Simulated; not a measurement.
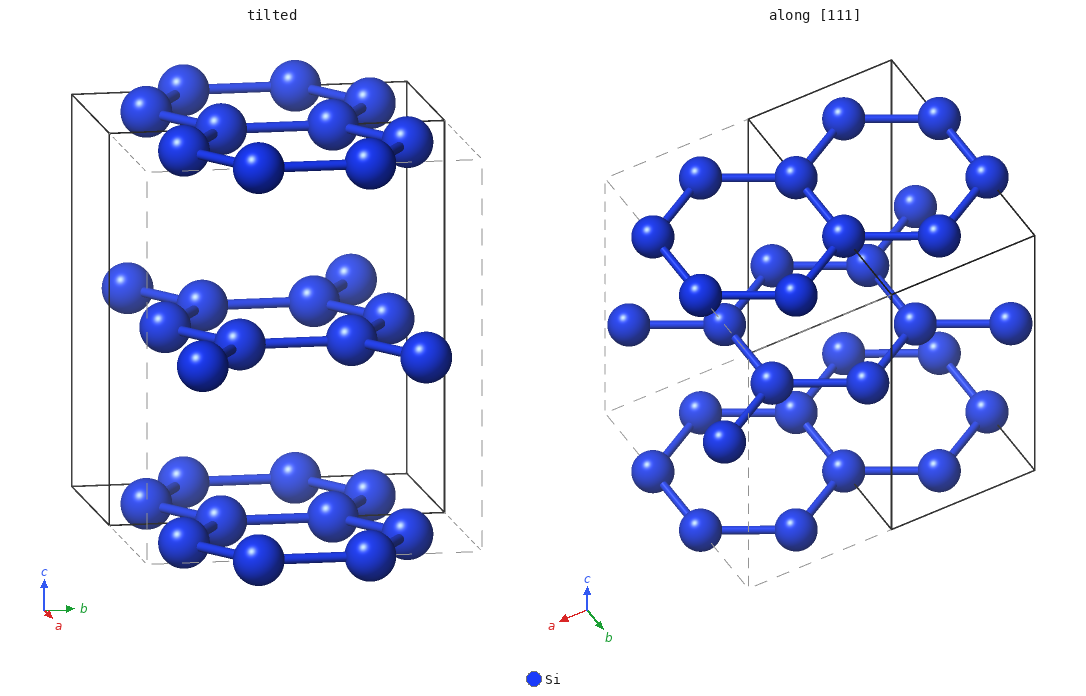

The figure gives a ball-and-stick picture of the atoms, viewed slightly off an axis and along [111]. The solid box is one drawn cell (a repeat of the simulation cell), and 2×1×1 cells are shown. Cell: a = 3.896 Å, b = 6.711 Å, c = 7.868 Å, α = 90.00°, β = 90.00°, γ = 90.00°.

What can be read from this drawing?

The element is silicon. Within 0.01 Å the space group is Fmmm (No. 69), face-centred orthorhombic. The cell holds eight atoms. Each Si atom is coordinated by three Si in a trigonal planar arrangement at about 2.2 Å. The bonds build Si layers parallel to (001).

The structure comes from a structure listed in the Materials Project, with elements exchanged, so it need not be a known form of the compound. What is shown is the relaxed result from DFT r2SCAN, scalar-relativistic, plane waves, PAW.

The r2SCAN cell relaxation behind this (4 atoms in its input) needed 2.2 min on one thread of Arm Neoverse V2, with a peak memory of 0.77 GiB. The host was shared, and the program was a development build.
